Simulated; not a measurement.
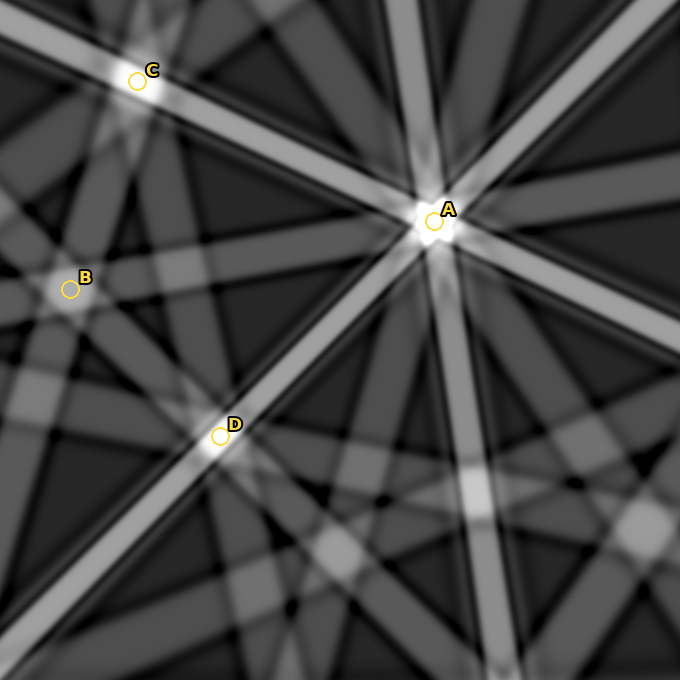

Simulated Kikuchi (electron backscatter) pattern at 20 kV: kinematic bands of width 2θ(Bragg) in gnomonic projection, seen from the camera side; the frame spans ±31° from its centre. Crystal: Rh, space group Fm-3m (No. 225), a = 3.83 Å. Structure: the input geometry of an electronic-structure calculation (not necessarily at equilibrium).

```tsv
atom	site	symmetry	x	y	z
Rh	4a	m-3m	0.0000	0.0000	0.0000
```

Pole A is [110] and pole B is [11-1].

Q: Index the poles C and D.

A: C is [21-1], 30.0° from A and 19.5° from B. D is [12-1], 30.0° from A and 19.5° from B.

Q: Which band joins A and B, and how wide is it?

A: It comes from the planes common to both zones. The strongest order is 2 -2 0 with d = 1.354 Å, so the band is 2θ = 3.6° wide (λ = 0.0859 Å).

Timing: the calculation behind this took 1.4 s of wall time on 2 threads of Arm Neoverse N1, with a peak memory of 0.27 GiB. The host was shared, and the program was a development build.
